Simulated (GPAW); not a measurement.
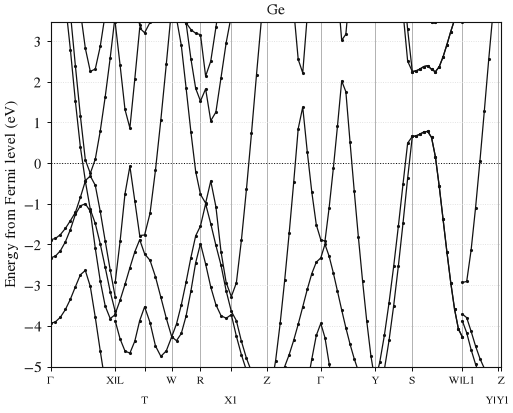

Band structure. Energies are counted from the Fermi level.

The GPAW input:

```python
from ase import Atoms
from ase.dft.bandgap import bandgap
from ase.io import write
from ase.units import GPa
from gpaw import GPAW, PW

atoms = Atoms(['Ge', 'Ge'],
              cell=[[-2.495898, 2.650863, 1.436947],
                    [2.495898, -2.650863, 1.436947],
                    [2.495898, 2.650863, -1.436947]],
              scaled_positions=[[0.314057, 0.064057, 0.25],
                                [0.685943, 0.935943, 0.75]],
              pbc=True)

calc = GPAW(mode=PW(600),
            xc='LDA',
            kpts={'size': (9, 9, 9), 'gamma': True},
            occupations={'name': 'fermi-dirac', 'width': 0.05},
            nbands=11,
            convergence={'density': 1e-05, 'energy': 1e-05},
            maxiter=150,
            txt='gpaw.txt')
atoms.calc = calc
energy = atoms.get_potential_energy()
forces = atoms.get_forces()
stress = atoms.get_stress()
calc.write('gs.gpw')
write('result.traj', atoms)
print(f'Energy: {energy:.6f} eV')
print('Forces (eV/A):')
print(forces.round(4))
print('Stress (GPa):', (stress / GPa).round(3))
print('Fermi level:', round(calc.get_fermi_level(), 4), 'eV')
print(f'Gap: {bandgap(calc)[0]:.4f} eV, direct: {bandgap(calc, direct=True)[0]:.4f} eV')

path = atoms.cell.bandpath('GXLTWRX1ZGYSW,L1Y,Y1Z', npoints=101, eps=1e-4)
bs_calc = calc.fixed_density(kpts=path, symmetry='off', nbands=20,
                             convergence={'bands': 'CBM+6.0', 'eigenstates': 1e-6}, txt='bands.txt')
bs = bs_calc.band_structure()
bs.write('bs.json')
print(f'Gap on the path: {bandgap(bs_calc)[0]:.4f} eV')
```

System: Ge, space group Imma, 2 atoms in the primitive cell.

Computed with GPAW 26.7.0: LDA, the program's PAW data sets (release 1.2.1) made for this functional, no spin polarisation, no spin-orbit coupling, 9×9×9 k mesh, 600 eV cutoff, Fermi-Dirac smearing of 0.05 eV.

Q: Does this material conduct, going by its bands?

A: A metal: bands cross the Fermi level along this path.

The k mesh is thin for a metal, so its Fermi level is uncertain. The cell is at −4 GPa in this functional. This isn't the form of Ge at room conditions, which is diamond. Bands are joined in order of energy, so crossings between the computed points show as kinks or gaps. In reduced coordinates of the cell that was run, X is (0.323, 0.323, −0.323), L is (0.295, 0.352, −0.295), T is (0, 0.5, 0), W is (0.25, 0.25, 0.25), R is (0.5, 0, 0), X1 is (0.677, −0.323, 0.323), Z is (0.5, −0.5, 0.5), Y is (−0.472, 0.472, 0.472), S is (0, 0, 0.5), L1 is (−0.295, 0.648, 0.295) and Y1 is (0.472, −0.472, 0.528).

Run time: the LDA band structure behind this (2 atoms in its input) needed 58 s on one thread of Arm Neoverse V2. The host was shared, so the time is rough.
